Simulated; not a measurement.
# Calculations on TiSe

**1. Relaxation**

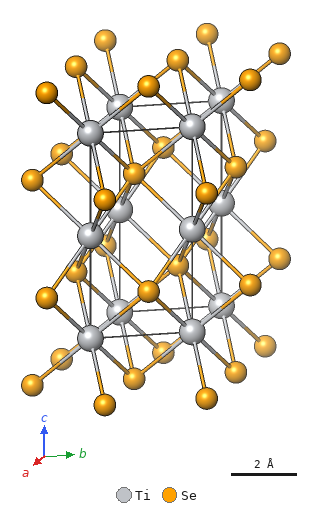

Starting structure of a crystal of TiSe (set up in P6_3/mmc). The picture is a ball-and-stick view of the cell of the calculation, seen slightly off an axis.

Case: relaxed at 12 GPa.

Method: DFT PBEsol, scalar-relativistic, plane waves, PAW.

The input:
```yaml
crystal:
  lattice:
    - [3.2568293421, 0.0, 0.0]
    - [-1.6284146711, 2.820496946, 0.0]
    - [0.0, 0.0, 6.6031573444]
  atoms:
    - { symbol: Ti, position: [0.0, 0.0, 0.0] }
    - { symbol: Ti, position: [0.0, 0.0, 0.5] }
    - { symbol: Se, position: [0.3333333333, 0.6666666667, 0.25] }
    - { symbol: Se, position: [0.6666666667, 0.3333333333, 0.75] }
basis:
  ecutwfc: 420
kpoints:
  mp_grid: { grid: [12, 12, 8] }
hamiltonian:
  xc: pbesol
scf:
  occupations: { method: gaussian, width: 0.1 }
output:
  forces: true
  stress: true
  eigenvalues: true
relax:
  adjacent_minimum: "off"
  f_tol: 0.008
  max_steps: 50
  cell: { stress_tol: 0.08, p_target: 12.0 }
```

Command:
```bash
dft run input.yaml --threads 1 --pin off --max-ram 2560MiB --backend cpu --events-out ev --progress --plain --runs-dir out
```

Where does the relaxation end?

Answer. No atom moves by more than 0.005 Å relative to the cell. The drawn cell changes as follows: a = b 3.257 → 3.245 Å (−0.4 %), c 6.603 → 6.664 Å (+0.9 %); the volume changes by +0.2 %. Near-neighbour distances that change, for instance: Ti1–Se3 2.502 → 2.507 Å. The space group stays P6_3/mmc (No. 194). The energy falls by 3.4 meV per atom in 3 accepted moves (4 points after the start). With the target pressure of 12 GPa, the enthalpy E + pV changes by −1.0 meV per atom. All forces vanish by symmetry, so only the cell relaxes. Pressure: 12.77 GPa at the start and 12.03 GPa at the end. The SCF was repeated once at an unchanged geometry on a basis and grid sized afresh for the cell, which shifted the energy by less than 0.05 meV per atom at most. The run took 50 s on 1 thread of Arm Neoverse V1, with other jobs on the host, peak memory 0.45 GiB.

The end point in the same view:

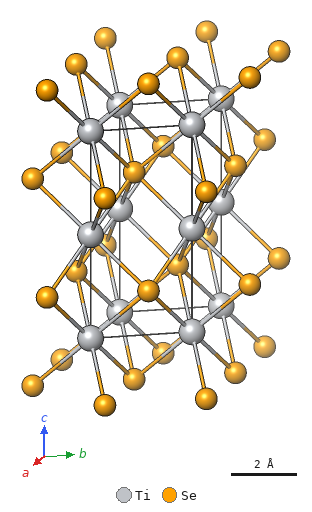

**2. Relaxation**

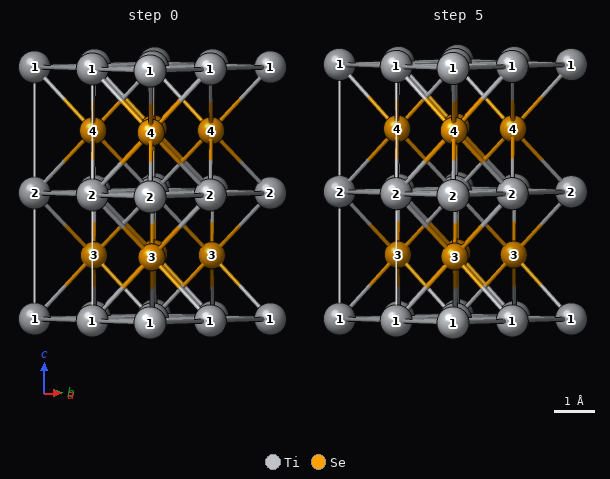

The structure of crystalline TiSe (set up in P6_3/mmc) before (left) and after (right) a relaxation, at one scale.

The picture is a ball-and-stick view of the cell of the calculation, repeated 2 × 2 × 1 with one cell outlined, seen from a free direction.

Case: relaxed at 90 GPa.

All numbers below come from DFT PBEsol, scalar-relativistic, plane waves, PAW. Set-up: plane-wave cutoff 420 eV; k-point mesh 18 × 18 × 8; occupations gaussian; smearing width 0.1 eV; target pressure 90 GPa; no spin polarisation; cell and atoms relaxed; force threshold 0.008 eV/Å; at most 50 steps.

> What changed between the two?

The atoms keep their places relative to the cell (all moves are under 0.005 Å). The drawn cell changes as follows: a = b 2.958 → 2.906 Å (−1.8 %), c 6.317 → 6.380 Å (+1.0 %); the volume changes by −2.5 %. Some distances before and after: Ti1–Ti1 2.958 → 2.906 Å, Ti1–Ti2 3.159 → 3.190 Å, Ti1–Se3 2.326 → 2.315 Å. The space group stays P6_3/mmc (No. 194). Over 4 accepted moves (5 points after the start) the energy rises by 0.625 eV per cell of the calculation. With the target pressure of 90 GPa, the enthalpy E + pV changes by −54.8 meV per cell of the calculation. All forces vanish by symmetry, so only the cell relaxes. Pressure: 80.08 GPa at the start and 90.00 GPa at the end. At 1 point the geometry stayed and the basis and grid were re-selected for the new cell (energy shift of 0.3 meV per cell of the calculation at most each time).

**3. A change**

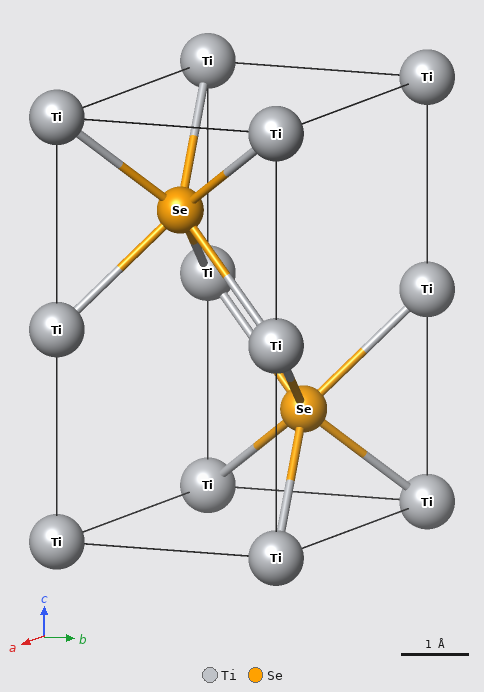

This is solid TiSe (set up in P6_3/mmc). A ball-and-stick model of the cell of the calculation, seen from a free direction.

The calculation used an electronic-structure code, DFT PBEsol, scalar-relativistic, plane waves, PAW. Settings: plane-wave cutoff 420 eV; occupations gaussian; smearing width 0.1 eV. The k-mesh is chosen for each cell (12×12×8, 18×18×8). Spin polarisation is switched on in some of the runs only.

Change: The crystal is put under a hydrostatic pressure of 50 GPa. Cell and atoms are relaxed at that pressure.

The input:
```yaml
crystal:
  lattice:
    - [3.0751238198, 0.0, 0.0]
    - [-1.5375619099, 2.6631353477, 0.0]
    - [0.0, 0.0, 6.4168095948]
  atoms:
    - { symbol: Ti, position: [0.0, 0.0, 0.0] }
    - { symbol: Ti, position: [0.0, 0.0, 0.5] }
    - { symbol: Se, position: [0.3333333333, 0.6666666667, 0.25] }
    - { symbol: Se, position: [0.6666666667, 0.3333333333, 0.75] }
basis:
  ecutwfc: 420
kpoints:
  mp_grid: { grid: [18, 18, 8] }
hamiltonian:
  xc: pbesol
scf:
  occupations: { method: gaussian, width: 0.1 }
output:
  forces: true
  stress: true
  eigenvalues: true
  write_density: true
  write_potential: true
  elf: true
  volumetric_format: npy
relax:
  adjacent_minimum: "off"
  f_tol: 0.008
  max_steps: 50
  cell: { stress_tol: 0.08, p_target: 50.0 }
```

Run as
```bash
dft run input.yaml --threads 1 --pin off --max-ram 2560MiB --backend cpu --events-out ev --progress --plain --runs-dir out
```

Question: Predict the response.

Answer: It costs 444 meV per atom. (The two runs use different k-meshes.) Pressure: 0.0 GPa before, 50.0 GPa after. The drawn cell changes as follows: a = b 3.358 → 3.038 Å (−9.5 %), c 6.755 → 6.488 Å (−4.0 %); the volume changes by −21.4 %. The atoms keep their places relative to the cell (all moves are under 0.005 Å). Some distances before and after: Se–Ti 2.571 → 2.389 Å. The space group stays P6_3/mmc (No. 194).

Drawn alike, the variant:

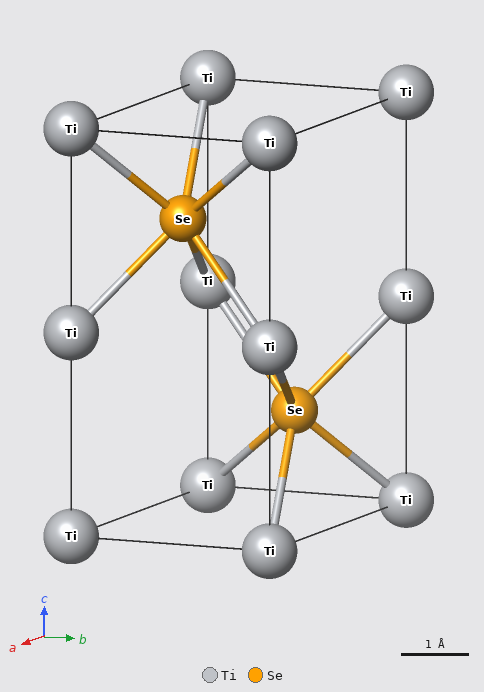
